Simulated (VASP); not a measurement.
AlP (space group F-43m, No. 216). Coordinates: an entry of the Crystallography Open Database, as set up for an electronic-structure calculation.

```
P Al
1.0
     5.45100    0.00000    0.00000
     0.00000    5.45100    0.00000
     0.00000    0.00000    5.45100
P Al
4 4
Direct
  0.25000 0.25000 0.25000
  0.25000 0.75000 0.75000
  0.75000 0.25000 0.75000
  0.75000 0.75000 0.25000
  0.00000 0.00000 0.00000
  0.00000 0.50000 0.50000
  0.50000 0.00000 0.50000
  0.50000 0.50000 0.00000
```

Bonds are taken as Al–P below 2.7 Å; no other contact counts. Atoms with one bond or none are removed and atoms with two bonds are replaced by edges, until no such atom is left.

What net does this leave?

The result is a uninodal 4-connected, three-periodic net: P and Al are 4-connected nodes. It is the dia net, known from diamond, zinc blende and cristobalite. It is a single net, without interpenetration.

```tsv
node	links	point symbol	coordination sequence
P and Al	4	6^6	4 12 24 42 64 92
```

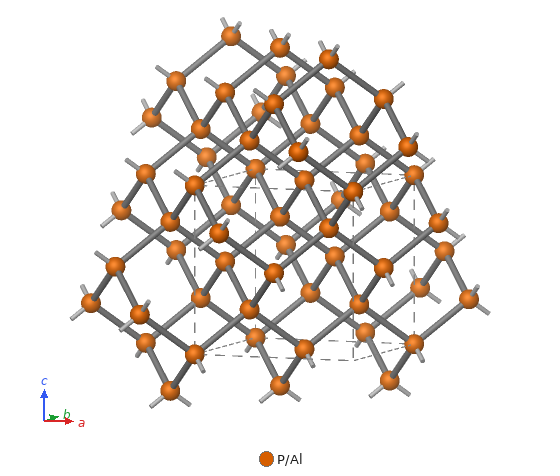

Nodes are coloured by topological kind. Edges to nodes outside the piece are drawn as stubs.

Timing: the PBE single point behind this (2 atoms in its input) took 7.3 s on one MPI rank of AMD EPYC 9R45 (Zen 5). The command was `mpirun -np 1 vasp_std > vasp.out`. The host was shared with other jobs.
